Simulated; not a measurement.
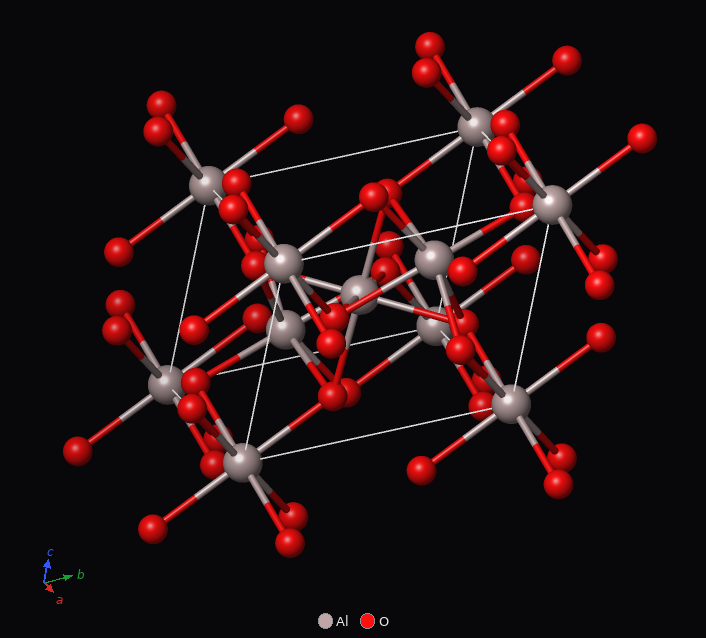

A ball-and-stick rendering, viewed slightly off an axis. The simulation cell is outlined; an atom on or near a face, edge or corner is repeated at each equivalent position. A few atoms beyond the faces are included.

Full input:
```yaml
crystal:
  lattice:
    - [2.5449785679, 1.4693440613, 4.4684474776]
    - [-2.5449785679, 1.4693440613, 4.4684474776]
    - [0.0, -2.9386881225, 4.4684474776]
  atoms:
    - { symbol: Al, position: [0.0, 0.0, 0.0] }
    - { symbol: Al, position: [0.5, 0.5, 0.5] }
    - { symbol: Al, position: [0.6932529985, 0.6932529985, 0.6932529985] }
    - { symbol: Al, position: [0.3067470015, 0.3067470015, 0.3067470015] }
    - { symbol: O, position: [0.3962785789, 0.1076569691, 0.7205899655] }
    - { symbol: O, position: [0.8923430309, 0.2794100345, 0.6037214211] }
    - { symbol: O, position: [0.2794100345, 0.6037214211, 0.8923430309] }
    - { symbol: O, position: [0.7205899655, 0.3962785789, 0.1076569691] }
    - { symbol: O, position: [0.1076569691, 0.7205899655, 0.3962785789] }
    - { symbol: O, position: [0.6037214211, 0.8923430309, 0.2794100345] }
basis:
  ecutwfc: 500
kpoints:
  mp_grid: { grid: [6, 6, 6] }
hamiltonian:
  xc: r2scan
scf:
  occupations: { method: gaussian, width: 0.05 }
output:
  forces: true
  stress: true
  eigenvalues: true
```
Run as:
```sh
dft run input.yaml --threads 2 --pin off --max-ram 5120MiB --backend cpu --events-out ev --progress --plain --runs-dir out
```

Theory: DFT r2SCAN, scalar-relativistic, plane waves, PAW. Numerical settings: a 500 eV plane-wave basis, k-grid 6×6×6, Gaussian smearing of 0.05 eV, no spin polarisation.

> Does it come out as a metal, or with a gap?

An insulator at this level, with a gap of 5.14 eV on the k-mesh (the true edges may lie between mesh points, so the gap can be somewhat smaller).

> Give the pressure and its sign.

The computed pressure is -23.0 GPa (stretched: it would shrink). The stress isn't hydrostatic: its largest component is 30.7 GPa in size.

The model was built from a structure listed in the Materials Project. The cell was then strained or its atoms displaced on purpose. The program was used for an electronic-structure calculation on it.

At this level of theory the run's own cell isn't at rest (stretched, at -23 GPa), so its distances can differ from those at equilibrium, the more so the softer the solid.

The r2SCAN single point behind this (10 atoms in its input) took 11 s of wall time on 2 threads of Arm Neoverse V1, with a peak memory of 0.69 GiB. The host was shared, and the program was a development build.
